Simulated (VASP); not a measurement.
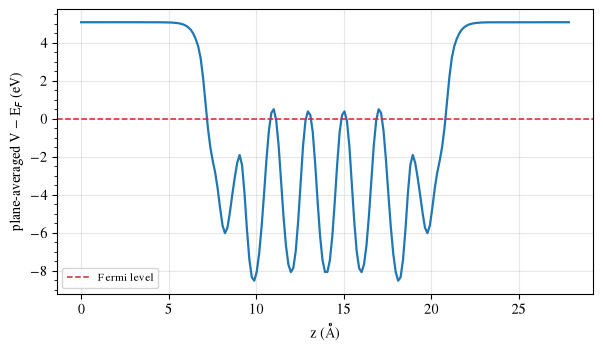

*AlAs (slab). Plane average of the electrostatic potential energy of an electron across the slab.*

Theory: VASP 6.6.1, Kohn-Sham DFT of a periodic cell, PBEsol, VASP PAW PBE potentials, recommended.

Core electrons are frozen (PAW), and the valence fields are smoothed inside the atomic spheres.

> How far above the Fermi level of the calculation is the vacuum level?

5.1 eV. The slab has a gap, so where the Fermi level lies in it, or at its edge, is a convention, and this isn't a work function in the metallic sense.

> What are the slab's thickness and the vacuum gap?

The outermost nuclei are 12.6 Å apart, in 9 atomic planes; the rest of the cell's height, 15.4 Å, is vacuum.

The VASP run behind this took 46 s (wall time) on 8 MPI ranks of Intel Xeon Platinum 8488C (Sapphire Rapids). Command: `mpirun -np 8 vasp_std > vasp.out`. The host was shared, so the time is rough.
